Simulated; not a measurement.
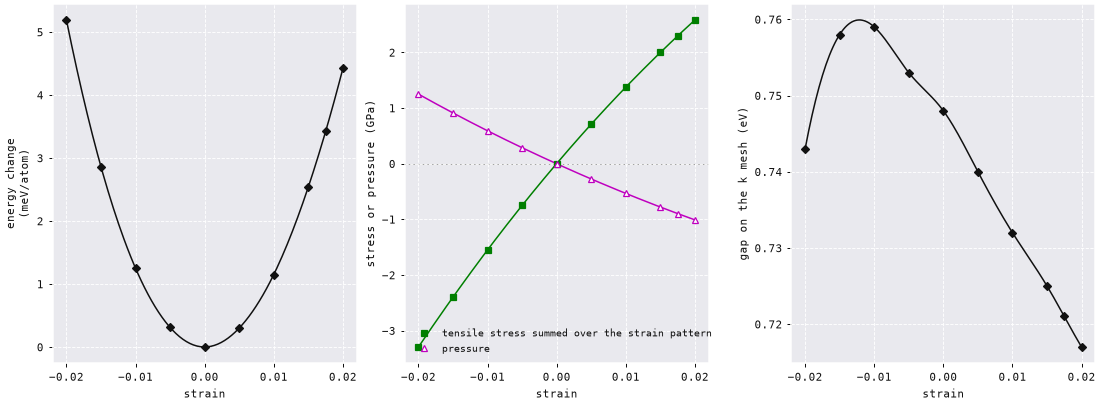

The picture above shows the energy change, tensile stress summed over the strain pattern, pressure and gap on the k mesh against strain for SnSe, space group Fm-3m (No. 225).

The given structure:
```yaml
crystal:
  lattice:
    - [0.00000, 2.97275, 2.97275]
    - [2.97275, 0.00000, 2.97275]
    - [2.97275, 2.97275, 0.00000]
  atoms:
    - { symbol: Sn, position: [0.00000, 0.00000, 0.00000] }
    - { symbol: Se, position: [0.50000, 0.50000, 0.50000] }
```

Method: homogeneous strain of a crystal along one Voigt pattern with engineering shear, fractional coordinates fixed, by plane-wave density functional theory with PAW datasets, free energies less that of the undisturbed cell, pressure positive in compression; scalar-relativistic. Level: PBEsol, no spin polarisation.

wave cutoff 420 eV; k mesh 8×8×8; occupations Gaussian; smearing width 0.05 eV; k shift (0, 0, 0) (mesh steps); start relaxed; strain pattern (0, 1, 0, 0, 0, 0) (xx yy zz yz xz xy with engineering shear).

### Where does the curve of the energy change have its lowest point?

The lowest computed point is at strain 0.0000 (0.00 meV/atom).

### How does the tensile stress summed over the strain pattern vary with strain?

It rises from −3.294 GPa at strain −0.0200 to 2.582 GPa at 0.0200, and changes sign near 0.0000.

The computed values:

| strain | energy change (meV/atom) | tensile stress summed over the strain pattern (GPa) | pressure (GPa) | gap on the k mesh (eV) |
| --- | --- | --- | --- | --- |
| −0.0200 | 5.19 | −3.294 | 1.249 | 0.743 |
| −0.0150 | 2.86 | −2.397 | 0.911 | 0.758 |
| −0.0100 | 1.25 | −1.549 | 0.590 | 0.759 |
| −0.0050 | 0.31 | −0.750 | 0.286 | 0.753 |
| 0.0000 | 0.00 | 0.002 | −0.002 | 0.748 |
| 0.0050 | 0.30 | 0.710 | −0.276 | 0.740 |
| 0.0100 | 1.15 | 1.375 | −0.535 | 0.732 |
| 0.0150 | 2.54 | 1.998 | −0.780 | 0.725 |
| 0.0175 | 3.42 | 2.295 | −0.897 | 0.721 |
| 0.0200 | 4.42 | 2.582 | −1.011 | 0.717 |

Time and hardware: 10 of the runs behind this (PBEsol single point; inputs of 2 atoms) needed 2.1 to 3.7 s of wall time each (median 3.7 s), on one thread (processor not recorded). The program was a development build.
